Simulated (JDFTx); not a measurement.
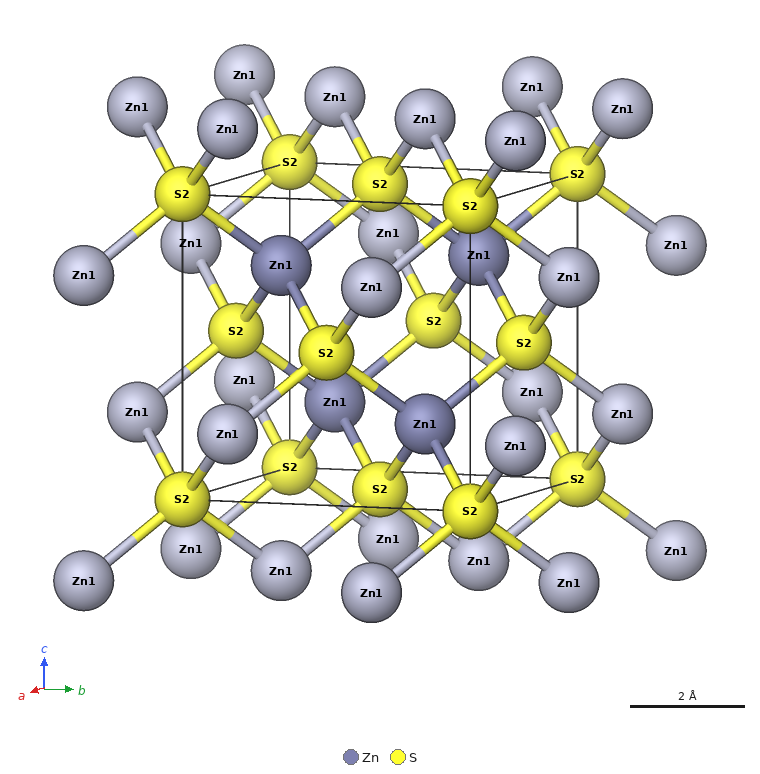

Fig. 1: The structure (ball-and-stick view of the cell 4 times as large as that of the calculation, set on its symmetry axes, seen slightly off an axis; neighbours outside the cell are drawn fainter; atoms are numbered from 1 in the order of the input). An atom can appear more than once, as a periodic image.

**Electronic-structure run of ZnS**

ZnS (F-43m, 2 atoms in the cell), computed with Kohn-Sham DFT of a periodic cell, LDA, PseudoDojo-SR-LDA-0.4.1-standard, no spin polarisation (JDFTx 1.7.0 (patched build)).

The structure derives from an entry of the Crystallography Open Database.

## Input
```
lattice \
    0.0000000000     2.7020000000     2.7020000000 \
    2.7020000000     0.0000000000     2.7020000000 \
    2.7020000000     2.7020000000     0.0000000000
latt-scale 1.889726124626 1.889726124626 1.889726124626
coords-type Lattice
ion Zn     0.7500000000     0.7500000000     0.7500000000 1
ion S      0.0000000000     0.0000000000     0.0000000000 1

ion-species pseudo/Zn.upf
ion-species pseudo/S.upf
elec-cutoff 36 288
elec-ex-corr lda-PW
elec-smearing Fermi 0.0018374661
elec-n-bands 19
electronic-minimize nIterations 30 energyDiffThreshold 1e-06
davidson-band-ratio 1.3
forces-output-coords Cartesian
include path.kpoints
symmetries none
fix-electron-density run.$VAR

dump-name bands.$VAR
dump End Ecomponents EigStats BandEigs Kpoints Forces
```

## File path.kpoints
```
kpoint +0.0000000000 +0.0000000000 +0.0000000000 0.020000000000
kpoint +0.0714285714 +0.0000000000 +0.0714285714 0.020000000000
kpoint +0.1428571429 +0.0000000000 +0.1428571429 0.020000000000
kpoint +0.2142857143 +0.0000000000 +0.2142857143 0.020000000000
kpoint +0.2857142857 +0.0000000000 +0.2857142857 0.020000000000
kpoint +0.3571428571 +0.0000000000 +0.3571428571 0.020000000000
kpoint +0.4285714286 +0.0000000000 +0.4285714286 0.020000000000
kpoint +0.5000000000 +0.0000000000 +0.5000000000 0.020000000000
kpoint +0.5000000000 +0.0833333333 +0.5833333333 0.020000000000
kpoint +0.5000000000 +0.1666666667 +0.6666666667 0.020000000000
kpoint +0.5000000000 +0.2500000000 +0.7500000000 0.020000000000
kpoint +0.4375000000 +0.3125000000 +0.7500000000 0.020000000000
kpoint +0.3750000000 +0.3750000000 +0.7500000000 0.020000000000
kpoint +0.3281250000 +0.3281250000 +0.6562500000 0.020000000000
kpoint +0.2812500000 +0.2812500000 +0.5625000000 0.020000000000
kpoint +0.2343750000 +0.2343750000 +0.4687500000 0.020000000000
kpoint +0.1875000000 +0.1875000000 +0.3750000000 0.020000000000
kpoint +0.1406250000 +0.1406250000 +0.2812500000 0.020000000000
kpoint +0.0937500000 +0.0937500000 +0.1875000000 0.020000000000
kpoint +0.0468750000 +0.0468750000 +0.0937500000 0.020000000000
kpoint +0.0000000000 +0.0000000000 +0.0000000000 0.020000000000
kpoint +0.0833333333 +0.0833333333 +0.0833333333 0.020000000000
kpoint +0.1666666667 +0.1666666667 +0.1666666667 0.020000000000
kpoint +0.2500000000 +0.2500000000 +0.2500000000 0.020000000000
kpoint +0.3333333333 +0.3333333333 +0.3333333333 0.020000000000
kpoint +0.4166666667 +0.4166666667 +0.4166666667 0.020000000000
kpoint +0.5000000000 +0.5000000000 +0.5000000000 0.020000000000
kpoint +0.5250000000 +0.4500000000 +0.5250000000 0.020000000000
kpoint +0.5500000000 +0.4000000000 +0.5500000000 0.020000000000
kpoint +0.5750000000 +0.3500000000 +0.5750000000 0.020000000000
kpoint +0.6000000000 +0.3000000000 +0.6000000000 0.020000000000
kpoint +0.6250000000 +0.2500000000 +0.6250000000 0.020000000000
kpoint +0.5625000000 +0.2500000000 +0.6875000000 0.020000000000
kpoint +0.5000000000 +0.2500000000 +0.7500000000 0.020000000000
kpoint +0.5000000000 +0.2916666667 +0.7083333333 0.020000000000
kpoint +0.5000000000 +0.3333333333 +0.6666666667 0.020000000000
kpoint +0.5000000000 +0.3750000000 +0.6250000000 0.020000000000
kpoint +0.5000000000 +0.4166666667 +0.5833333333 0.020000000000
kpoint +0.5000000000 +0.4583333333 +0.5416666667 0.020000000000
kpoint +0.5000000000 +0.5000000000 +0.5000000000 0.020000000000
kpoint +0.4791666667 +0.4791666667 +0.5416666667 0.020000000000
kpoint +0.4583333333 +0.4583333333 +0.5833333333 0.020000000000
kpoint +0.4375000000 +0.4375000000 +0.6250000000 0.020000000000
kpoint +0.4166666667 +0.4166666667 +0.6666666667 0.020000000000
kpoint +0.3958333333 +0.3958333333 +0.7083333333 0.020000000000
kpoint +0.3750000000 +0.3750000000 +0.7500000000 0.020000000000
kpoint +0.6250000000 +0.2500000000 +0.6250000000 0.020000000000
kpoint +0.5833333333 +0.1666666667 +0.5833333333 0.020000000000
kpoint +0.5416666667 +0.0833333333 +0.5416666667 0.020000000000
kpoint +0.5000000000 +0.0000000000 +0.5000000000 0.020000000000
```

Run as:
```bash
jdftx -c 1 -i bands.in -o bands.out
```

## What the program printed
```
*************** JDFTx 1.7.0 (patched build) ***************

Input parsed successfully to the following command list (including defaults):
[... the input with its defaults ...]

---------- Initializing the Grid ----------
R =
[            0      5.10604      5.10604  ]
[      5.10604            0      5.10604  ]
[      5.10604      5.10604            0  ]
unit cell volume = 266.246
G =
[   -0.61527    0.61527    0.61527  ]
[    0.61527   -0.61527    0.61527  ]
[    0.61527    0.61527   -0.61527  ]
Minimum fftbox size, Smin = [  56  56  56  ]
Chosen fftbox size, S = [  56  56  56  ]

---------- Initializing tighter grid for wavefunction operations ----------
R =
[            0      5.10604      5.10604  ]
[      5.10604            0      5.10604  ]
[      5.10604      5.10604            0  ]
unit cell volume = 266.246
G =
[   -0.61527    0.61527    0.61527  ]
[    0.61527   -0.61527    0.61527  ]
[    0.61527    0.61527   -0.61527  ]
Minimum fftbox size, Smin = [  40  40  40  ]
Chosen fftbox size, S = [  40  40  40  ]

---------- Exchange Correlation functional ----------
Initalized Slater LDA exchange.
Initalized Perdew-Wang LDA correlation.

---------- Setting up pseudopotentials ----------
Width of ionic core gaussian charges (only for fluid interactions / plotting) set to 0

Reading pseudopotential file 'pseudo/Zn.upf':
  'Zn' pseudopotential, 'SLA  PW   NOGX NOGC' functional
  Generated using ONCVPSP code by D. R. Hamann
  20 valence electrons, 4 orbitals, 6 projectors, 1001 radial grid points, with lMax = 2
    3S    l: 0   occupation:  2.0   eigenvalue: -4.726958
    3P    l: 1   occupation:  6.0   eigenvalue: -3.059874
    3D    l: 2   occupation: 10.0   eigenvalue: -0.383098
    4S    l: 0   occupation:  2.0   eigenvalue: -0.228564
  Core radius for overlap checks: 1.79 bohrs.

Reading pseudopotential file 'pseudo/S.upf':
  'S' pseudopotential, 'SLA  PW   NOGX NOGC' functional
  Generated using ONCVPSP code by D. R. Hamann
  6 valence electrons, 2 orbitals, 6 projectors, 1001 radial grid points, with lMax = 2
    3S    l: 0   occupation:  2.0   eigenvalue: -0.635064
    3P    l: 1   occupation:  4.0   eigenvalue: -0.261175
  Core radius for overlap checks: 1.67 bohrs.

Initialized 2 species with 2 total atoms.

Folded 50 k-points by 1x1x1 to 50 k-points.

---------- Setting up k-points, bands, fillings ----------
No reducable k-points.
Computing the number of bands and number of electrons
Calculating initial fillings.
nElectrons:  26.000000   nBands: 19   nStates: 50

----- Setting up reduced wavefunction bases (one per k-point) -----
average nbasis = 2749.700 , ideal nbasis = 2746.821

---------- Setting up ewald sum ----------
Optimum gaussian width for ewald sums = 2.319075 bohr.
Real space sum over 1331 unit cells with max indices [  5  5  5  ]
Reciprocal space sum over 2197 terms with max indices [  6  6  6  ]

---------- Allocating electronic variables ----------
Reading n from file 'run.n' ... done
Initializing wave functions:  linear combination of atomic orbitals
Note: number of bands (19) exceeds available atomic orbitals (14)

----------- Band structure minimization -------------
Minimization will be done independently for each quantum number.

---- Minimization of quantum number:     0  [ +0.0000000 +0.0000000 +0.0000000 ]  0.040000000 ----
BandDavidson: Iter:   0  Eband: -0.281600362815007
BandDavidson: Iter:   1  Eband: -0.327215943528472  dEband: -4.561558e-02
BandDavidson: Iter:   2  Eband: -0.333310817850299  dEband: -6.094874e-03
BandDavidson: Iter:   3  Eband: -0.334665451742623  dEband: -1.354634e-03
[... 704 lines of inner loops ...]
BandDavidson: Iter:  10  Eband: -0.328928901457985  dEband: -1.471601e-06
BandDavidson: Iter:  11  Eband: -0.328929560173032  dEband: -6.587150e-07
BandDavidson: Converged (dEband<1.000000e-06)
	FillingsUpdate:  mu: +0.293698388  nElectrons: 26.000000

Dumping 'bands.eigStats' ...
	eMin: -4.305355 at state 20 ( [ +0.000000 +0.000000 +0.000000 ] spin 0 )
	HOMO: +0.258356 at state 0 ( [ +0.000000 +0.000000 +0.000000 ] spin 0 )
	mu  : +0.293698
	LUMO: +0.326638 at state 20 ( [ +0.000000 +0.000000 +0.000000 ] spin 0 )
	eMax: +0.759271 at state 34 ( [ +0.500000 +0.291667 -0.291667 ] spin 0 )
	HOMO-LUMO gap: +0.068282
	Optical gap  : +0.068282 at state 0 ( [ +0.000000 +0.000000 +0.000000 ] spin 0 )
Done!
```

## Results in brief

```json
{"quantity": "outcome", "value": "converged"}
{"quantity": "space group (tolerance 0.01 Å)", "value": "F-43m (216)"}
{"quantity": "electrons treated", "value": "26"}
{"quantity": "gap on the band path", "value": "1.86 eV"}
{"quantity": "hardware", "value": "1 thread of Intel Xeon (Granite Rapids), 32 GiB of memory available, shared host"}
{"quantity": "wall time", "value": "15 s"}
{"quantity": "peak memory", "value": "0.1 GiB"}
```
